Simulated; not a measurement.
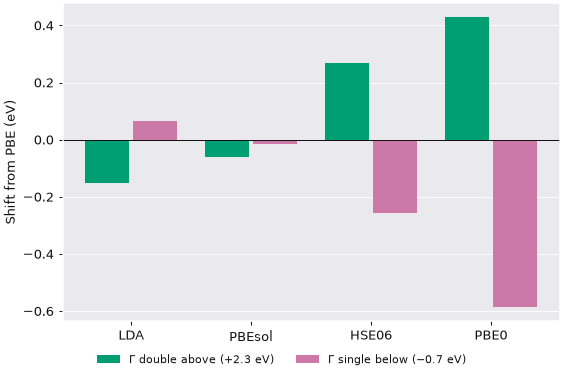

Levels near the Fermi level of zincblende HfN, space group F-43m (No. 216), 2 atoms in the primitive cell (cubic a = 4.910 Å), a metal, by five methods on one cell, as shifts from PBE. Each level is counted from the Fermi level of its run and named by k point, degeneracy (spin aside) and side; the legend gives its PBE energy.

**Which method departs most from PBE, and how?**

PBE0: it moves Γ double above by +0.43 eV and Γ single below by −0.58 eV. Exact exchange pushes filled levels down from the Fermi level and so widens the occupied bands. At these levels the other methods stay within 0.27 eV of PBE.

```csv
method,Γ double above (eV),Γ single below (eV)
LDA,2.11,−0.59
PBE,2.26,−0.66
PBEsol,2.20,−0.67
HSE06,2.53,−0.92
PBE0,2.69,−1.24
```

Settings. LDA: built-in PAW, 9×9×9 k mesh, 420 eV cutoff, Fermi-Dirac smearing of 0.05 eV. PBE: built-in PAW, 9×9×9 k mesh, 420 eV cutoff, Gaussian smearing of 0.02 eV. PBEsol: built-in PAW, 9×9×9 k mesh, 420 eV cutoff, Fermi-Dirac smearing of 0.05 eV. HSE06: built-in PAW, 6×6×6 k mesh, 420 eV cutoff, Fermi-Dirac smearing of 0.05 eV. PBE0: built-in PAW, 6×6×6 k mesh, 420 eV cutoff, Fermi-Dirac smearing of 0.05 eV. No run carries moments or holds spin-orbit coupling.

Spin-orbit coupling is left out, which matters for Hf. The usual form of HfN is rocksalt. LDA, PBEsol, HSE06 and PBE0: the PAW data sets were made with another functional. HSE06 and PBE0: the k mesh is coarse, so the values aren't converged, least of all with exact exchange. PBE0: unscreened exact exchange wrongly thins out the states at the Fermi level of a metal. The meshes or smearings differ, which moves the Fermi levels.

Wall times with 2 atoms in the input: PBE single point, 0.88 s on 2 threads; LDA single point, 3.4 s on 2 threads; PBEsol single point, 3.4 s on 2 threads; HSE06 single point, 15 s on one NVIDIA H100 GPU, with 2 threads; PBE0 single point, 69 s on 2 threads. They ran on 2 threads of various AMD EPYC, Arm Neoverse and Intel Xeon processors, plus one NVIDIA H100 GPU for one of the runs. The times give a sense of scale, and aren't a controlled comparison. The hosts were shared with other jobs. The program was a development build.
